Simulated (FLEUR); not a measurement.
## Energy of Cu along an even scaling of the cell

System: Cu (P6₃/mmc, 4 atoms in the cell).
Method: Kohn-Sham DFT of a periodic cell, LDA, all-electron, no spin polarisation (FLEUR MaX-R8.1 (later development tree)).

The 5 runs differ only in the geometry, by an even scaling of the cell at fixed fractional positions. The structure derives from a Materials Project entry.

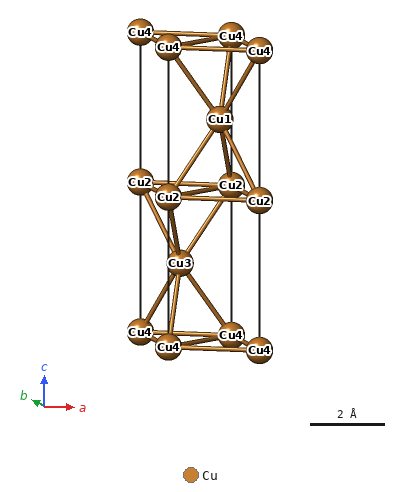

Figure 1. The structure of run 3 (ball-and-stick view of the cell of the calculation, seen slightly off an axis; atoms are numbered from 1 in the order of the input). An atom can appear more than once, as a periodic image.

### Input of run 3
```
<?xml version="1.0" encoding="UTF-8" standalone="no"?>
<fleurInput fleurInputVersion="0.39">
   <comment>
      Cu                                                                                                  
   </comment>
   <calculationSetup>
      <cutoffs Kmax="4.56" Gmax="14.1" GmaxXC="14.1" numbands="0"/>
      <scfLoop itmax="60" minDistance="0.00001" maxIterBroyd="15" imix="Anderson" alpha="0.05" precondParam="0.0" spinf="2.0" sdNocoIR="T"/>
      <coreElectrons ctail="T" frcor="F" kcrel="0" coretail_lmax="0"/>
      <xcFunctional name="vwn" relativisticCorrections="F"/>
      <magnetism jspins="1"/>
      <soc l_soc="F" theta="0.0" phi="0.0" spav="F"/>
      <expertModes spex="0" secvar="F"/>
      <geometryOptimization l_f="F" forcealpha="1.0" forcemix="BFGS" epsdisp="0.00001" epsforce="0.00001"/>
      <ldaU l_linMix="F" mixParam="0.05" spinf="1.0"/>
   </calculationSetup>
   <cell>
      <bzIntegration valenceElectrons="76.0" mode="hist" fermiSmearingEnergy="0.00183747">
         <kPointListSelection listName="default-1"/>
         <!-- k-points included here -->
         <xi:include xmlns:xi="http://www.w3.org/2001/XInclude" href="kpts.xml"> </xi:include>
      </bzIntegration>
      <!-- symmetry operations included here -->
      <xi:include xmlns:xi="http://www.w3.org/2001/XInclude" href="sym.xml"> </xi:include>
      <bulkLattice scale="1.0000000000">
         <bravaisMatrix>
            <row-1>    4.7824508964528816     0.0000000000000000     0.0000000000000000</row-1>
            <row-2>   -2.3912254483209270     4.1417239686685203     0.0000000000000000</row-2>
            <row-3>    0.0000000000000000     0.0000000000000000    15.6125677932902374</row-3>
         </bravaisMatrix>
      </bulkLattice>
   </cell>
   <atomSpecies>
      <species name="Copper (Cu)" element="Cu" atomicNumber="29">
         <mtSphere radius="2.15" gridPoints="731" logIncrement="0.017"/>
         <atomicCutoffs lmax="9" lnonsphr="9"/>
         <electronConfig flipSpins="F">
            <coreConfig>(1s1/2) (2s1/2) (2p1/2) (2p3/2)</coreConfig>
            <valenceConfig>(3s1/2) (3p1/2) (3p3/2) (4s1/2) (3d3/2) (3d5/2)</valenceConfig>
            <stateOccupation state="(4s1/2)" spinUp="0.500000" spinDown="0.500000"/>
         </electronConfig>
         <energyParameters s="4" p="4" d="3" f="4"/>
         <lo type="SCLO" l="0" n="3" eDeriv="0"/>
         <lo type="SCLO" l="1" n="3" eDeriv="0"/>
         <lo type="SCLO" l="1" n="3" eDeriv="1"/>
         <lo type="SCLO" l="2" n="3" eDeriv="2"/>
         <lo type="SCLO" l="3" n="4" eDeriv="2"/>
      </species>
   </atomSpecies>
   <atomGroups>
      <atomGroup species="Copper (Cu)">
         <relPos label="                   1">-1.000/3.000 1.000/3.000 -1.000/4.000</relPos>
         <relPos label="                   3">1.000/3.000 -1.000/3.000 1.000/4.000</relPos>
         <force calculate="T" relaxXYZ="TTT"/>
      </atomGroup>
      <atomGroup species="Copper (Cu)">
         <relPos label="                   2">.0000000000 .0000000000 1.000/2.000</relPos>
         <relPos label="                   4">.0000000000 .0000000000 .0000000000</relPos>
         <force calculate="T" relaxXYZ="TTT"/>
      </atomGroup>
   </atomGroups>
   <output dos="F" band="F" slice="F">
      <checks vchk="F" cdinf="F"/>
      <bandDOS minEnergy="-.5*Htr" maxEnergy="0.5*Htr" sigma="0.015" storeEVData="T"/>
      <vacuumDOS vacdos="F" integ="F" star="F" nstars="0" locx1="0.0" locy1="0.0" locx2="0.0" locy2="0.0" nstm="0" tworkf="0.0"/>
      <unfoldingBand unfoldBand="F" supercellX="1" supercellY="1" supercellZ="1"/>
      <plotting iplot="0" polar="F">
         <plot TwoD="T" vec1="  1.0  0.0  0.0" vec2="  0.0  1.0  0.0" vec3="  0.0  0.0  1.0" zero="  0.0  0.0  0.0" file="plot"/>
      </plotting>
      <chargeDensitySlicing numkpt="0" minEigenval="0.0" maxEigenval="0.0" nnne="0" pallst="F"/>
      <specialOutput eonly="F"/>
      <moessbauerParams electricFieldGradient="T" isomerShift="T" coreHyperfine="T" valenceHyperfine="T"/>
      <magneticCircularDichroism mcd="F" energyLo="-10.0" energyUp="0.0"/>
   </output>
  <!-- We include the file relax.xml here to enable relaxations (see documentation) -->
  <xi:include xmlns:xi="http://www.w3.org/2001/XInclude" href="relax.xml"> <xi:fallback/> </xi:include>
</fleurInput>
```

Command:
```bash
inpgen -f crystal.txt -profile fastHighL; fleur_MPI
```

Run 4 has the same physical settings and fractional positions; its lattice vectors (Å) are:
```
   2.564067    0.000000    0.000000
  -1.282034    2.220547    0.000000
   0.000000    0.000000    8.370536
```

### Results, with one run withheld

```tsv
run	volume per atom (Å³)	free energy per atom, from the lowest run given (meV)
1	10.769	0.06
2	10.998	0.00
3	11.456	15.29
4	11.915	?
5	12.144	68.11
```

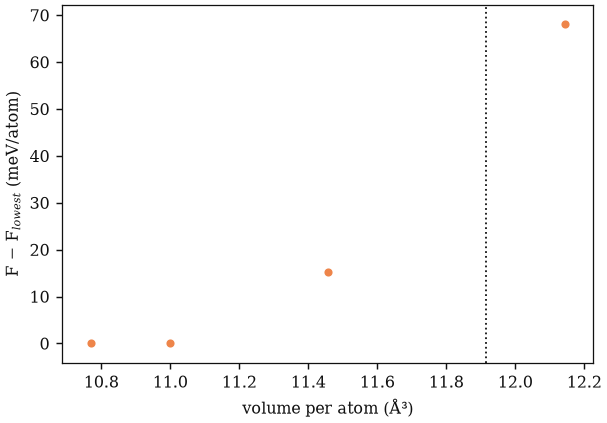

Figure 2. Free energy per atom of the runs given; the dotted line marks run 4.

Estimate the energy of run 4 from the others.

A quadratic polynomial in V^(−2/3) (the Birch–Murnaghan form), fitted to the 4 runs given, misses them by at most 0.12 meV per atom. With x = V^(−2/3) − 0.19833 Å⁻², it reads F = 8.9162 − 3548.4 x + 3.3021e+05 x² (meV per atom). At run 4 it gives 47.02 meV per atom, and the run itself gives 47.19. The fit has its minimum at 10.877 Å³ per atom, where V d²F/dV² gives 179 GPa. Cell shape and fractional positions are held, so this is the stiffness under even scaling; the relaxed bulk modulus wasn't computed.

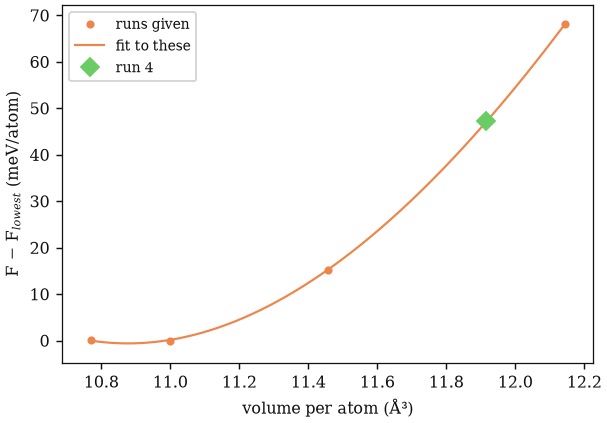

Figure 3. The fit and the withheld run.

### Output (run 4)
```
Welcome to FLEUR        (www.flapw.de)
      MaX-Release 8.1          (www.max-centre.eu)

 ========== k-point set info ==========
 Selected k-point list: default-1
 k-point list type: mesh
 12 x 12 x 4
 Number of k points: 57

 ------------Calculation Setup---------------------------
 Number of MPI-tasks      :            1
 Number of PE/node        :            1
 Number of OMP-threads    :            1
 Most efficient MPI parallelization for:
           1           3          19          57
 Additional eigenvalue parallelization possible
 Number of basis functions:          678
 Approximate size of matrices (H+S) per k-point:         0.007 GB
 --------------------------------------------------------

 Iteration:     1   Distance:      38.41046108 me/bohr^3

 Iteration:     2   Distance:      28.11678384 me/bohr^3

 Iteration:     3   Distance:       7.57353093 me/bohr^3

 Iteration:     4   Distance:       3.32622908 me/bohr^3

 Iteration:     5   Distance:       1.16038675 me/bohr^3

 Iteration:     6   Distance:       1.46145408 me/bohr^3

 Iteration:     7   Distance:       0.15673173 me/bohr^3

 Iteration:     8   Distance:       0.14432427 me/bohr^3

 Iteration:     9   Distance:       0.06529894 me/bohr^3

 Iteration:    10   Distance:       0.05801277 me/bohr^3

 Iteration:    11   Distance:       0.00455634 me/bohr^3

 Iteration:    12   Distance:       0.00383835 me/bohr^3

 Iteration:    13   Distance:       0.00006886 me/bohr^3

 Iteration:    14   Distance:       0.00016421 me/bohr^3

 Iteration:    15   Distance:       0.00001944 me/bohr^3

 Iteration:    16   Distance:       0.00001315 me/bohr^3

 Iteration:    17   Distance:       0.00000643 me/bohr^3

 ********************************************************************
 Run finished successfully
 Stop message:
   all done
 ********************************************************************
```

Run times: 5 timed runs behind this (LDA equation of state; inputs of 4 atoms) needed 2.3 to 2.9 min of wall time each (median 2.7 min), on one thread of Arm Neoverse V1. The hosts were shared, so the times are rough.
